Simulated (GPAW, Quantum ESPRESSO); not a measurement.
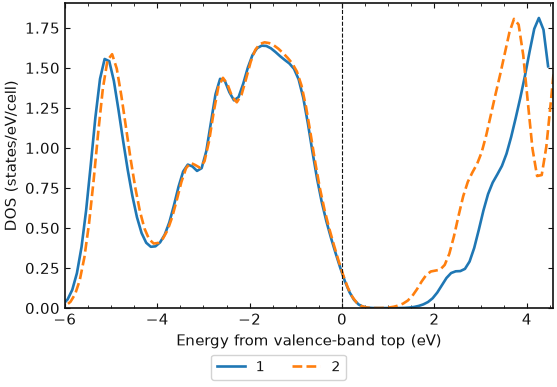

Total densities of states of zincblende AlP, space group F-43m (No. 216), 2 atoms in the primitive cell (cubic a = 5.451 Å), by two methods on the same cell. The DOS curves are built from the levels of the k mesh with Gaussians 0.55 eV wide, which also blur the band edges; ripples of that width can come from the mesh. Each is counted from its own valence-band top.

Question: Which curve is which? The methods: PBEsol (Quantum ESPRESSO), SCAN (GPAW).

Answer: 1 is SCAN (GPAW); 2 is PBEsol (Quantum ESPRESSO). SCAN (GPAW) gives a gap of 1.91 eV and PBEsol (Quantum ESPRESSO) gives a gap of 1.43 eV.

Settings. SCAN (GPAW): GPAW PAW data sets (gpaw-data 1.2.1), no spin polarisation, no spin-orbit coupling, 8×8×8 k mesh, 600 eV cutoff, Fermi-Dirac smearing of 0.05 eV (GPAW). PBEsol (Quantum ESPRESSO): PseudoDojo 0.4.1 SR PBEsol standard, no spin polarisation, no spin-orbit coupling, 8×8×8 k mesh, 599 eV cutoff, Fermi-Dirac smearing of 0.05 eV (Quantum ESPRESSO 7.5).

Gaps are the smallest over all k points computed. The two runs differ in program as well. LDA, GGA and most meta-GGA functionals understate gaps. SCAN (GPAW): the PAW data sets were made with another functional.

Wall times with 2 atoms in the input: PBEsol band structure in Quantum ESPRESSO, 10 s on one thread of Arm Neoverse V2. Time covers all that its run computed. The hosts were shared with other jobs.
